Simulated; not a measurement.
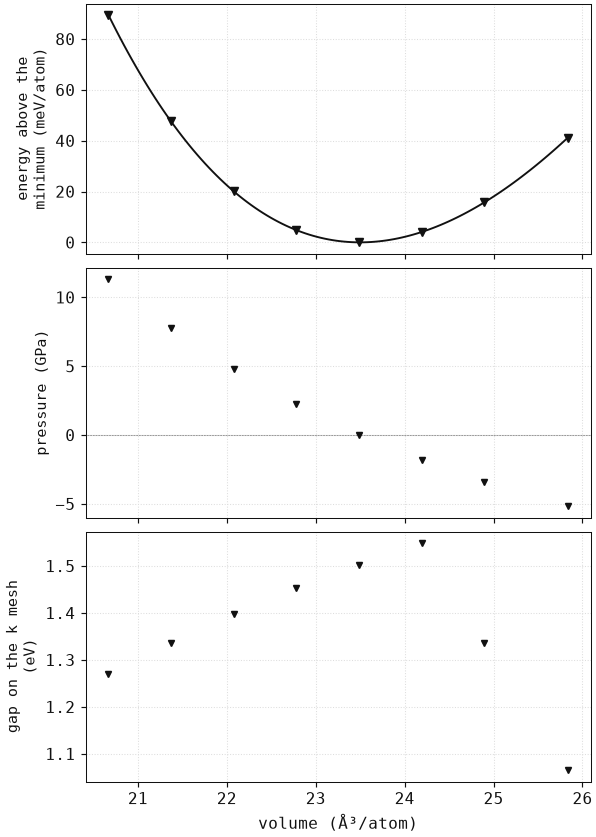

Figure. Energy above the minimum, pressure and gap on the k mesh against volume for AlAs, space group F-43m (No. 216).

A third-order Birch–Murnaghan fit gives V0 = 23.50 Å³/atom, B0 = 67.1 GPa and B′ = 4.3. The energy above the minimum is 89.4 meV/atom at volume 20.669 Å³/atom and 41.2 meV/atom at 25.836 Å³/atom; the lowest computed point is at volume 23.487 Å³/atom (0.0 meV/atom), and no other minimum shows. The pressure falls from 11.33 GPa at volume 20.669 Å³/atom to −5.18 GPa at 25.836 Å³/atom, and changes sign near 23.50 Å³/atom. The gap on the k mesh stays open and runs from 1.271 eV at volume 20.669 Å³/atom to 1.065 eV at 25.836 Å³/atom, with its largest value, 1.549 eV, at 24.192 Å³/atom.

Calculation: third-order Birch-Murnaghan fit to density functional energies at scaled volumes of the given relaxed cell, shape and atoms relaxed at each volume (as far as symmetry leaves them free); energies count from the fitted minimum; plane waves with PAW datasets, Γ-centred k mesh. Level: PBE, no spin polarisation.

wave cutoff 420 eV; k mesh 8×8×8; occupations Gaussian; smearing width 0.02 eV.

Cell as given: a = 4.050 Å, b = 4.050 Å, c = 4.050 Å, α = 60.00°, β = 60.00°, γ = 60.00°; 2 atoms.

Wall times with 2 atoms in the input, where recorded: PBE single point (7 runs), 1.8 to 2 s each; PBE cell relaxation, 9 s. They ran on one thread of Arm Neoverse V1. Launch command: `dft run input.yaml --threads 1 --pin off --max-ram 2560MiB --backend cpu --events-out ev --progress --plain --runs-dir out`. This isn't a like-for-like benchmark. The hosts were shared, so the times are rough. The program was a development build.
